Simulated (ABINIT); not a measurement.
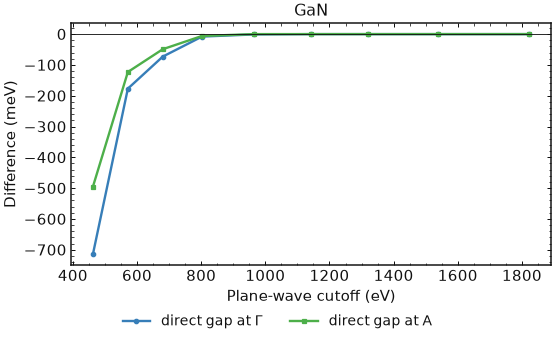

Gaps of GaN, space group P1, 4 atoms in the cell, atoms moved at random, drawn with an rms of 0.05 Å (a = 3.18 Å, b = 3.18 Å, c = 5.17 Å, α = 90.00°, β = 90.00°, γ = 120.00°) as the plane-wave cutoff is raised, all else fixed. The plot shows differences from the last run. In reduced coordinates of the cell that was run, A is (0, 0, 0.5). Method: PBEsol, PseudoDojo NC SR PBEsol v0.4.1 standard, no spin polarisation, no spin-orbit coupling, 5×5×2 k mesh (ABINIT).

Which plane-wave cutoff is enough for 10 meV?

Answer. The direct gap at Γ starts −714 meV from the last run and stays within 10 meV of it from 802.7 eV on. The direct gap at A starts −495 meV from the last run and stays within 10 meV of it from 802.7 eV on.

```
plane-wave cutoff  direct gap at Γ (eV)  direct gap at A (eV)
         462.6 eV                 1.119                 3.874
         571.4 eV                 1.656                 4.246
         680.3 eV                 1.760                 4.320
         802.7 eV                 1.825                 4.363
           966 eV                 1.832                 4.369
          1143 eV                 1.833                 4.369
          1320 eV                 1.833                 4.369
          1537 eV                 1.833                 4.369
          1823 eV                 1.833                 4.369
```

The k mesh is coarse (spacing up to 0.61 Å⁻¹), so the values aren't converged. LDA, GGA and most meta-GGA functionals understate gaps.

Timing: 9 timed runs behind this (PBEsol single point; inputs of 4 atoms) took 24 s to 4 min of wall time each (median 89 s), on one thread of Arm Neoverse V1. Launch command: `abinit run.abi > log 2>&1`. The hosts were shared with other jobs, which can slow a run.
